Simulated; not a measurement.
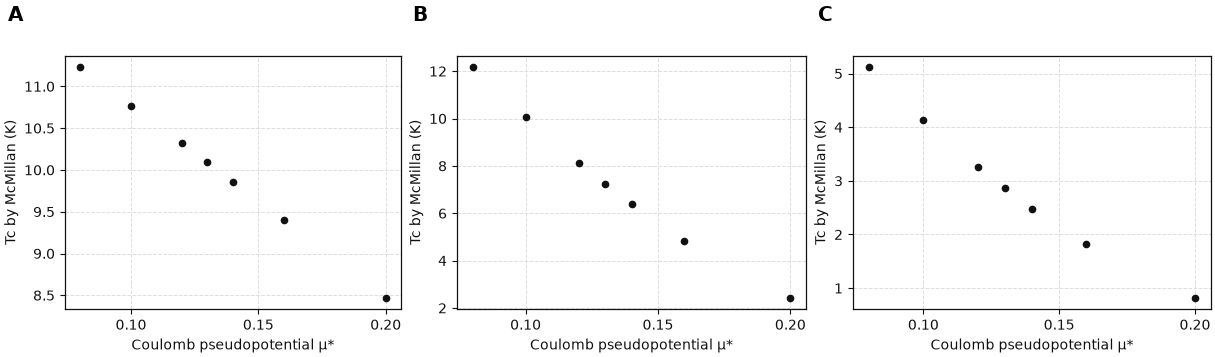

Each panel shows the Tc by McMillan against Coulomb pseudopotential μ* for one of these solids: La, Fm-3m (No. 225), 36.6 Å³/atom; NbRh, P4/mmm (No. 123), 15.9 Å³/atom; ZrN, Fm-3m (No. 225), 12.1 Å³/atom.

Calculation: plane-wave density functional theory, PAW datasets, Methfessel-Paxton smearing 0.2 eV: electron-phonon coupling from a displaced supercell and closed forms of the transition temperature against the Coulomb pseudopotential; spin fluctuations left out. Level: PBE, no spin polarisation.

**Which panel belongs to which solid?**

A is La (Tc by McMillan from 8.47 K to 11.23 K); B is ZrN (Tc by McMillan from 2.43 K to 12.17 K); C is NbRh (Tc by McMillan from 0.82 K to 5.12 K).

For La, limits of the calculation: no spin-orbit coupling, which matters for these elements; not converged in the fine mesh; small supercell, couplings not converged in it.

For NbRh, limits of the calculation: not converged in the fine mesh; small supercell, couplings not converged in it.

For ZrN, limits of the calculation: not converged in the fine mesh; small supercell, couplings not converged in it.

Timing: 3 timed runs behind this (PBE phonon) needed 42 s to 3.4 min of wall time each, on 8 threads of Arm Neoverse N1 or Arm Neoverse V1. Launch command of the longest: `dft run input.yaml --threads 8 --pin off --max-ram 16384MiB --backend cpu --events-out ev --progress --plain --runs-dir out`. The hosts were shared, so the times are rough. The program was a development build.
